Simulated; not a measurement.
Read the following structure.

```xyz
4
Lattice="2.5122 0.0000 0.0000 -1.2561 2.1756 0.0000 0.0000 0.0000 8.3432" Properties=species:S:1:pos:R:3 pbc="T T T"
B     0.0000    1.4504    2.0858
B     1.2561    0.7252    6.2574
N     0.0000    1.4504    6.2574
N     1.2561    0.7252    2.0858
```

Interpret the file: composition, symmetry and coordination.

Answer. The solid is BN. The space group is P6_3/mmc (No. 194); the lattice is primitive hexagonal. With Z = 2, the cell contains 2 B, 2 N. The polyhedra are BN3 triangles; they share corners. Each B has three N in a trigonal planar arrangement at 1.45 Å. Each N has three B in a trigonal planar arrangement at 1.45 Å. The contacts within bonding distance build BN layers parallel to (001).

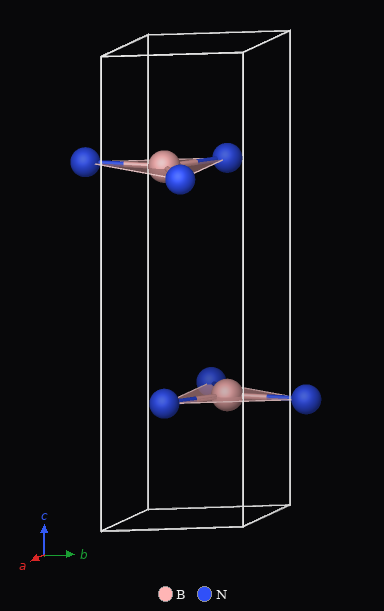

Shown here is a polyhedral view of the crystal, taken slightly off an axis. Thin lines show the conventional unit cell, with boundary atoms drawn in all their periodic places. Some neighbours outside the box are added. Colours: boron pink, nitrogen blue.

The model was built from a structure listed in the Materials Project. Earlier steps of the study may have refined or changed the cell and positions. It was run through an electronic-structure code as a DFT input.

Timing: a run of the PBE single point behind this (48 atoms in its input) took 2.5 s on 4 threads of Intel Xeon 6975P-C (Granite Rapids), with a peak memory of 1.8 GiB. The command was `dft run input.yaml --threads 4 --pin off --max-ram 6144MiB --backend cpu --events-out ev --progress --plain --runs-dir out`. The host was shared, so the time is rough. The program was a development build.
